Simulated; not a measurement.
# MgO: geometry relaxation (part 3 of 3)

The same run, continued: MgO (slab, 24 atoms in the cell); DFT PBE, scalar-relativistic, plane waves, PAW, no spin polarisation; cutoff 420 eV, 3×3×1 k-mesh, Gaussian smearing of 0.05 eV. The structure derives from an entry of the Crystallography Open Database. The input holds or restrains some coordinates. It belongs to a series of runs on one base structure; here: clean slab, lower planes held.

Geometry of the input (Å; fractional positions):
```
6.0158  0.0000  0.0000
-3.0079  5.2099  0.0000
0.0000  0.0000  22.1399
O  0.1667  0.3333  0.3613
O  0.1667  0.8333  0.3613
O  0.6667  0.3333  0.3613
O  0.6667  0.8333  0.3613
Mg 0.3333  0.1667  0.4168
Mg 0.3333  0.6667  0.4168
Mg 0.8333  0.1667  0.4168
Mg 0.8333  0.6667  0.4168
O  0.5000  0.5000  0.4723
O  0.5000  0.0000  0.4723
O  -0.0000  0.5000  0.4723
O  0.0000  0.0000  0.4723
Mg 0.6667  0.3333  0.5277
Mg 0.6667  0.8333  0.5277
Mg 0.1667  0.3333  0.5277
Mg 0.1667  0.8333  0.5277
O  0.8333  0.6667  0.5832
O  0.8333  0.1667  0.5832
O  0.3333  0.6667  0.5832
O  0.3333  0.1667  0.5832
Mg -0.0000  0.5000  0.6387
Mg 0.0000  0.0000  0.6387
Mg 0.5000  0.5000  0.6387
Mg 0.5000  0.0000  0.6387
```

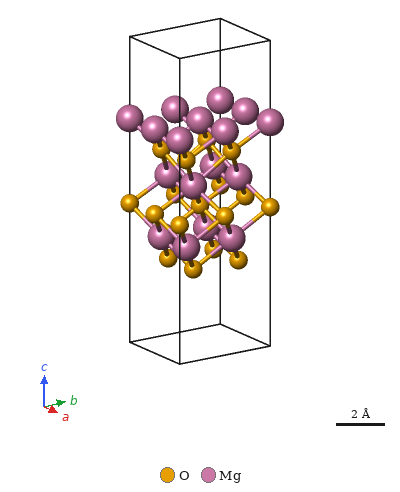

Figure 1. The geometry at step 4 of the log (ball-and-stick view of the cell of the calculation, with the vacuum cut short, seen slightly off an axis).

### Output, continued
```
  k-point 1: bands = ["-77.5509", "-77.5485", "-77.5473", "-77.5473", "-76.5854", "-76.5829", "-76.5816", "-76.5816", "-74.6755", "-74.6730", "-74.6718", "-74.6718", "-44.3350", "-44.3350", "-44.3287", "-44.3077", "-44.3077", "-44.3034", "-44.2992", "-44.2978", "-44.2961", "-44.2940", "-44.2940", "-44.2916", "-43.3648", "-43.3648", "-43.3583", "-43.3547", "-43.3489", "-43.3464", "-43.3464", "-43.3357", "-43.3357", "-43.3296", "-43.3251", "-43.3186", "-41.4585", "-41.4585", "-41.4518", "-41.4313", "-41.4295", "-41.4295", "-41.4257", "-41.4234", "-41.4229", "-41.4229", "-41.4188", "-41.4124", "-21.0917", "-20.6759", "-20.4580", "-20.4580", "-20.0313", "-19.6840", "-19.4963", "-19.4963", "-17.0284", "-16.7483", "-16.5990", "-16.5990", "-8.1711", "-8.1711", "-7.9462", "-7.8856", "-7.4453", "-7.4275", "-7.4275", "-6.4697", "-6.4642", "-6.4642", "-6.4568", "-6.1763", "-6.1763", "-5.5347", "-5.5203", "-5.3348", "-5.3348", "-5.3092", "-5.2097", "-5.2097", "-5.1971", "-5.1007", "-4.5864", "-4.2693", "-3.1504", "-3.1504", "-2.9333", "-2.7995", "-1.9582", "-1.9438", "-1.9438", "-1.7994", "-1.7737", "-1.6714", "-1.6714", "-1.4674", "-1.4239", "-1.1785", "-0.1333", "-0.1333", "2.0617", "2.8198", "2.8198", "3.3199", "3.3202", "4.2031", "4.3690", "5.1162", "5.1785", "5.2065", "5.2065", "5.5327", "5.5327", "5.7987", "6.3599", "6.4408", "6.4408", "6.7520", "6.8284", "6.8284"]
  k-point 2: bands = ["-77.5491", "-77.5491", "-77.5491", "-77.5467", "-76.5835", "-76.5835", "-76.5835", "-76.5810", "-74.6737", "-74.6737", "-74.6737", "-74.6712", "-44.3278", "-44.3232", "-44.3196", "-44.3196", "-44.3196", "-44.2988", "-44.2988", "-44.2988", "-44.2971", "-44.2971", "-44.2971", "-44.2929", "-43.3560", "-43.3531", "-43.3511", "-43.3511", "-43.3511", "-43.3476", "-43.3476", "-43.3476", "-43.3450", "-43.3262", "-43.3262", "-43.3262", "-41.4484", "-41.4482", "-41.4420", "-41.4420", "-41.4420", "-41.4272", "-41.4272", "-41.4272", "-41.4216", "-41.4199", "-41.4199", "-41.4199", "-20.7855", "-20.7855", "-20.7855", "-20.3504", "-19.7748", "-19.7748", "-19.7748", "-19.3989", "-16.8209", "-16.8209", "-16.8209", "-16.5219", "-7.6506", "-7.5123", "-7.5093", "-7.5093", "-7.5093", "-7.3471", "-7.3471", "-7.3471", "-7.0712", "-6.4159", "-6.2612", "-6.2612", "-6.2612", "-5.8681", "-5.6289", "-5.6289", "-5.6289", "-5.2678", "-5.2678", "-5.2678", "-5.1943", "-4.7607", "-4.7607", "-4.7607", "-2.8329", "-2.7094", "-2.5515", "-2.5515", "-2.5515", "-1.8999", "-1.8999", "-1.8999", "-1.8073", "-1.8073", "-1.8073", "-1.6023", "-1.5231", "-1.5231", "-1.5231", "1.3767", "2.9856", "3.1673", "3.3660", "3.3660", "3.3660", "4.2947", "4.2947", "4.2947", "5.1929", "5.1929", "5.1929", "6.2214", "6.2214", "6.2214", "6.3509", "6.5036", "6.5036", "6.5036", "6.7753", "7.1321"]
--- Relaxed structure (5 steps of the walk, 5 accepted, 0 SCFs on fresh bases) ---
  F+E_penalty+E_count = -29908.08459985 eV   max|allowed force component| = 2.048e-3 eV/Å
  atoms:
    - { symbol: O, position: [0.16666666666666666, 0.33333333333333337, 0.36133861859999994] }
    - { symbol: O, position: [0.16666666666666663, 0.8333333333333331, 0.36133861859999994] }
    - { symbol: O, position: [0.6666666666666666, 0.3333333333333333, 0.36133861859999994] }
    - { symbol: O, position: [0.6666666666666666, 0.8333333333333333, 0.36133861859999994] }
    - { symbol: Mg, position: [0.3333333333333334, 0.16666666666666663, 0.41680317119999993] }
    - { symbol: Mg, position: [0.3333333333333334, 0.6666666666666665, 0.41680317119999993] }
    - { symbol: Mg, position: [0.8333333333333334, 0.1666666666666666, 0.41680317119999993] }
    - { symbol: Mg, position: [0.8333333333333334, 0.6666666666666665, 0.41680317119999993] }
    - { symbol: O, position: [0.5, 0.5, 0.4722677236999999] }
    - { symbol: O, position: [0.5, -4.0389678347315804e-28, 0.4722677236999999] }
    - { symbol: O, position: [0.0, 0.49999999999999994, 0.4722677236999999] }
    - { symbol: O, position: [0.0, 0.0, 0.4722677236999999] }
    - { symbol: Mg, position: [0.6666666666666666, 0.3333333333333333, 0.5227382950570807] }
    - { symbol: Mg, position: [0.6666666666666666, 0.8333333333333333, 0.5227382950570807] }
    - { symbol: Mg, position: [0.16666666666666666, 0.33333333333333337, 0.5227382950570807] }
    - { symbol: Mg, position: [0.16666666666666663, 0.8333333333333331, 0.5227382950570807] }
    - { symbol: O, position: [0.8333333333333334, 0.6666666666666665, 0.584927319421443] }
    - { symbol: O, position: [0.8333333333333334, 0.1666666666666666, 0.584927319421443] }
    - { symbol: O, position: [0.3333333333333334, 0.6666666666666665, 0.584927319421443] }
    - { symbol: O, position: [0.3333333333333334, 0.16666666666666663, 0.584927319421443] }
    - { symbol: Mg, position: [0.0, 0.49999999999999994, 0.635857330245281] }
    - { symbol: Mg, position: [-6.614764698360503e-19, 5.615534407498119e-31, 0.635857330245281] }
    - { symbol: Mg, position: [0.5, 0.5, 0.635857330245281] }
    - { symbol: Mg, position: [0.5, -4.0389678347315804e-28, 0.635857330245281] }
```

### Trajectory as extended XYZ (Å, eV, eV/Å), 4 of the 5 frames kept, from step=1 to step=5
```
24
Lattice="6.0158 0.0000 0.0000 -3.0079 5.2099 0.0000 0.0000 0.0000 22.1399" Properties=species:S:1:pos:R:3:forces:R:3 step=1 energy=-29907.67785
O     0.0000    1.7366    8.0000    0.0000   0.0000   1.1089
O    -1.5040    4.3416    8.0000    0.0000   0.0000   1.1089
O     3.0079    1.7366    8.0000    0.0000   0.0000   1.1089
O     1.5040    4.3416    8.0000    0.0000   0.0000   1.1089
Mg    1.5040    0.8683    9.2280    0.0000   0.0000  -1.8434
Mg    0.0000    3.4733    9.2280    0.0000   0.0000  -1.8434
Mg    4.5119    0.8683    9.2280    0.0000   0.0000  -1.8434
Mg    3.0079    3.4733    9.2280    0.0000   0.0000  -1.8434
O     1.5040    2.6049   10.4560    0.0000   0.0000   1.4317
O     3.0079    0.0000   10.4560    0.0000   0.0000   1.4317
O    -1.5040    2.6049   10.4560    0.0000   0.0000   1.4317
O     0.0000    0.0000   10.4560    0.0000   0.0000   1.4317
Mg    3.0079    1.7366   11.6839    0.0000   0.0000  -1.4016
Mg    1.5040    4.3416   11.6839    0.0000   0.0000  -1.4016
Mg    0.0000    1.7366   11.6839    0.0000   0.0000  -1.4016
Mg   -1.5040    4.3416   11.6839    0.0000   0.0000  -1.4016
O     3.0079    3.4733   12.9119    0.0000   0.0000   0.9226
O     4.5119    0.8683   12.9119    0.0000   0.0000   0.9226
O     0.0000    3.4733   12.9119    0.0000   0.0000   0.9226
O     1.5040    0.8683   12.9119    0.0000   0.0000   0.9226
Mg   -1.5040    2.6049   14.1399    0.0000   0.0000  -0.2182
Mg    0.0000    0.0000   14.1399    0.0000   0.0000  -0.2182
Mg    1.5040    2.6049   14.1399    0.0000   0.0000  -0.2182
Mg    3.0079    0.0000   14.1399    0.0000   0.0000  -0.2182
24
Lattice="6.0158 0.0000 0.0000 -3.0079 5.2099 0.0000 0.0000 0.0000 22.1399" Properties=species:S:1:pos:R:3:forces:R:3 step=2 energy=-29907.89393
O     0.0000    1.7366    8.0000    0.0000   0.0000   1.2028
O    -1.5040    4.3416    8.0000    0.0000   0.0000   1.2028
O     3.0079    1.7366    8.0000    0.0000   0.0000   1.2028
O     1.5040    4.3416    8.0000    0.0000   0.0000   1.2028
Mg    1.5040    0.8683    9.2280    0.0000   0.0000  -2.1523
Mg    0.0000    3.4733    9.2280    0.0000   0.0000  -2.1523
Mg    4.5119    0.8683    9.2280    0.0000   0.0000  -2.1523
Mg    3.0079    3.4733    9.2280    0.0000   0.0000  -2.1523
O     1.5040    2.6049   10.4560    0.0000   0.0000   1.3341
O     3.0079    0.0000   10.4560    0.0000   0.0000   1.3341
O    -1.5040    2.6049   10.4560    0.0000   0.0000   1.3341
O     0.0000    0.0000   10.4560    0.0000   0.0000   1.3341
Mg    3.0079    1.7366   11.6399    0.0000   0.0000  -0.8140
Mg    1.5040    4.3416   11.6399    0.0000   0.0000  -0.8140
Mg    0.0000    1.7366   11.6399    0.0000   0.0000  -0.8140
Mg   -1.5040    4.3416   11.6399    0.0000   0.0000  -0.8140
O     3.0079    3.4733   12.9136    0.0000   0.0000   0.7346
O     4.5119    0.8683   12.9136    0.0000   0.0000   0.7346
O     0.0000    3.4733   12.9136    0.0000   0.0000   0.7346
O     1.5040    0.8683   12.9136    0.0000   0.0000   0.7346
Mg   -1.5040    2.6049   14.1253    0.0000   0.0000  -0.3040
Mg    0.0000    0.0000   14.1253    0.0000   0.0000  -0.3040
Mg    1.5040    2.6049   14.1253    0.0000   0.0000  -0.3040
Mg    3.0079    0.0000   14.1253    0.0000   0.0000  -0.3040
24
Lattice="6.0158 0.0000 0.0000 -3.0079 5.2099 0.0000 0.0000 0.0000 22.1399" Properties=species:S:1:pos:R:3:forces:R:3 step=4 energy=-29908.08335
O     0.0000    1.7366    8.0000    0.0000   0.0000   1.4875
O    -1.5040    4.3416    8.0000    0.0000   0.0000   1.4875
O     3.0079    1.7366    8.0000    0.0000   0.0000   1.4875
O     1.5040    4.3416    8.0000    0.0000   0.0000   1.4875
Mg    1.5040    0.8683    9.2280    0.0000   0.0000  -2.8625
Mg    0.0000    3.4733    9.2280    0.0000   0.0000  -2.8625
Mg    4.5119    0.8683    9.2280    0.0000   0.0000  -2.8625
Mg    3.0079    3.4733    9.2280    0.0000   0.0000  -2.8625
O     1.5040    2.6049   10.4560    0.0000   0.0000   1.4000
O     3.0079    0.0000   10.4560    0.0000   0.0000   1.4000
O    -1.5040    2.6049   10.4560    0.0000   0.0000   1.4000
O     0.0000    0.0000   10.4560    0.0000   0.0000   1.4000
Mg    3.0079    1.7366   11.5750    0.0000   0.0000   0.0396
Mg    1.5040    4.3416   11.5750    0.0000   0.0000   0.0396
Mg    0.0000    1.7366   11.5750    0.0000   0.0000   0.0396
Mg   -1.5040    4.3416   11.5750    0.0000   0.0000   0.0396
O     3.0079    3.4733   12.9594    0.0000   0.0000  -0.0195
O     4.5119    0.8683   12.9594    0.0000   0.0000  -0.0195
O     0.0000    3.4733   12.9594    0.0000   0.0000  -0.0195
O     1.5040    0.8683   12.9594    0.0000   0.0000  -0.0195
Mg   -1.5040    2.6049   14.0892    0.0000   0.0000  -0.0451
Mg    0.0000    0.0000   14.0892    0.0000   0.0000  -0.0451
Mg    1.5040    2.6049   14.0892    0.0000   0.0000  -0.0451
Mg    3.0079    0.0000   14.0892    0.0000   0.0000  -0.0451
24
Lattice="6.0158 0.0000 0.0000 -3.0079 5.2099 0.0000 0.0000 0.0000 22.1399" Properties=species:S:1:pos:R:3:forces:R:3 step=5 energy=-29908.08460
O     0.0000    1.7366    8.0000    0.0000   0.0000   1.4849
O    -1.5040    4.3416    8.0000    0.0000   0.0000   1.4849
O     3.0079    1.7366    8.0000    0.0000   0.0000   1.4849
O     1.5040    4.3416    8.0000    0.0000   0.0000   1.4849
Mg    1.5040    0.8683    9.2280    0.0000   0.0000  -2.8614
Mg    0.0000    3.4733    9.2280    0.0000   0.0000  -2.8614
Mg    4.5119    0.8683    9.2280    0.0000   0.0000  -2.8614
Mg    3.0079    3.4733    9.2280    0.0000   0.0000  -2.8614
O     1.5040    2.6049   10.4560    0.0000   0.0000   1.3769
O     3.0079    0.0000   10.4560    0.0000   0.0000   1.3769
O    -1.5040    2.6049   10.4560    0.0000   0.0000   1.3769
O     0.0000    0.0000   10.4560    0.0000   0.0000   1.3769
Mg    3.0079    1.7366   11.5734    0.0000   0.0000  -0.0016
Mg    1.5040    4.3416   11.5734    0.0000   0.0000  -0.0016
Mg    0.0000    1.7366   11.5734    0.0000   0.0000  -0.0016
Mg   -1.5040    4.3416   11.5734    0.0000   0.0000  -0.0016
O     3.0079    3.4733   12.9502    0.0000   0.0000   0.0020
O     4.5119    0.8683   12.9502    0.0000   0.0000   0.0020
O     0.0000    3.4733   12.9502    0.0000   0.0000   0.0020
O     1.5040    0.8683   12.9502    0.0000   0.0000   0.0020
Mg   -1.5040    2.6049   14.0778    0.0000   0.0000  -0.0008
Mg    0.0000    0.0000   14.0778    0.0000   0.0000  -0.0008
Mg    1.5040    2.6049   14.0778    0.0000   0.0000  -0.0008
Mg    3.0079    0.0000   14.0778    0.0000   0.0000  -0.0008
```

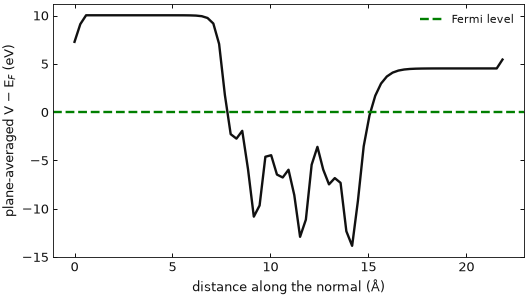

Figure 2. Plane average of the electrostatic potential energy of an electron across the cell, from the Fermi level. The vacuum level lies 4.53 eV above the Fermi level on the upper side and 10.03 eV on the lower.

### Summary

```csv
quantity,value
outcome,converged under the restraints of the input
electrons treated,192
free energy,−29908.0846 eV
"work function, top face",4.53 eV
"work function, bottom face",10.03 eV
Fermi energy,−1.486 eV
gap on the k-point mesh,none (metallic)
final volume,693.90 Å³
work function (upper face),4.53 eV
"largest force (length of the vector) at the end, held atoms and coordinates included",2.861 eV/Å
wall time,25 s (CPU time 94 s)
peak memory,1.4 GiB
```
